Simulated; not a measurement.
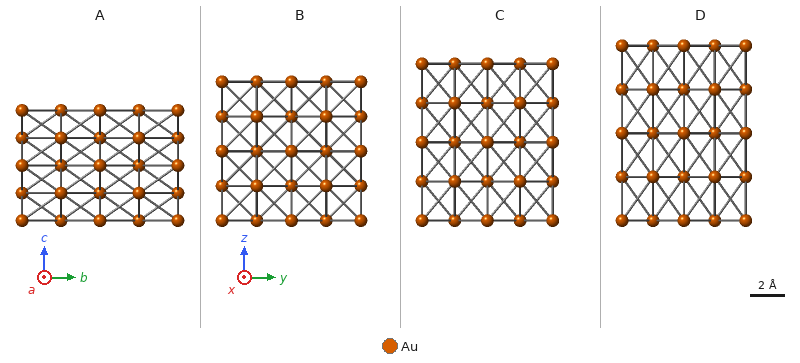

A scan of a crystal of Au (Fm-3m) along one coordinate. x, y and z are the Cartesian axes of the input. Style: ball-and-stick. Shown: the conventional cell (4 times the calculation's cell), repeated 2 × 2 × 2 with one cell outlined, along the a axis. Lengths and directions refer to the drawn axes.

The calculation used an electronic-structure code, DFT PBEsol, scalar-relativistic, plane waves, PAW. Settings: plane-wave cutoff 420 eV; k-point mesh 22 × 22 × 22; occupations gaussian; smearing width 0.15 eV; no spin polarisation. Energies (free energies at the smearing named) are counted from the cell as listed in its source, which wasn't relaxed.

What is being scanned?

The ratio of the cell's length along z to its lengths across, counted as 1 for the reference, is changed at fixed volume (a tetragonal or Bain path), with the atoms kept at their fractional coordinates. In the frames the relative ratio is 0.707 (A), 1.00 (B), 1.20 (C), 1.414 (D). Their energies are 20 meV/atom, 0 meV/atom, 60 meV/atom, 330 meV/atom.

Cost: 5 of the runs behind this (PBEsol single point) needed 3.5 to 28 s of wall time each (median 20 s), on one thread of Intel Xeon Platinum 8488C (Sapphire Rapids) or Intel Xeon at 2.5 GHz (Skylake/Cascade Lake). The hosts were shared, and the program was a development build.
